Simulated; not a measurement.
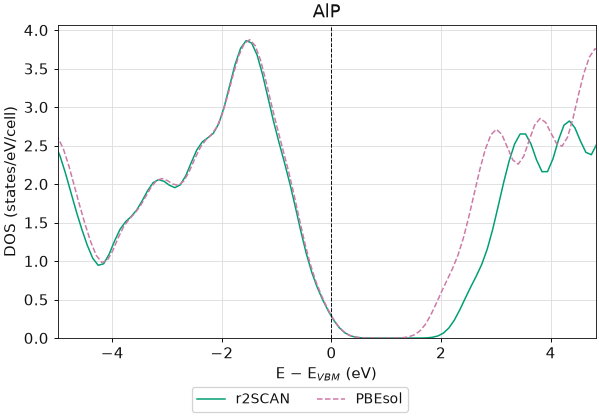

Total densities of states of wurtzite AlP, space group P6_3mc, 4 atoms in the cell (a = 3.863 Å, c = 6.341 Å (hexagonal axes)), by two methods on the same cell. The DOS curves are built from the levels of the k mesh with Gaussians 0.55 eV wide, which also blur the band edges; ripples of that width can come from the mesh. Each is counted from its own valence-band top.

> What changes from one method to the other?

r2SCAN gives a gap of 2.29 eV and PBEsol gives a gap of 1.83 eV.

Settings. r2SCAN: built-in PAW, no spin polarisation, no spin-orbit coupling, 8×8×4 k mesh, 500 eV cutoff, Fermi-Dirac smearing of 0.05 eV. PBEsol: built-in PAW, no spin polarisation, no spin-orbit coupling, 8×8×4 k mesh, 420 eV cutoff, Fermi-Dirac smearing of 0.05 eV.

Gaps are the smallest over all k points computed. The PAW data sets were made with another functional. LDA, GGA and most meta-GGA functionals understate gaps. The usual form of AlP is zincblende.

Wall-clock times with 4 atoms in the input: PBEsol band structure, 7.4 s; r2SCAN band structure, 14 s. They ran on one thread of Intel Xeon at 2.3 GHz. Each time covers all that its run computed. The hosts were shared, so the times are rough. The program was a development build.
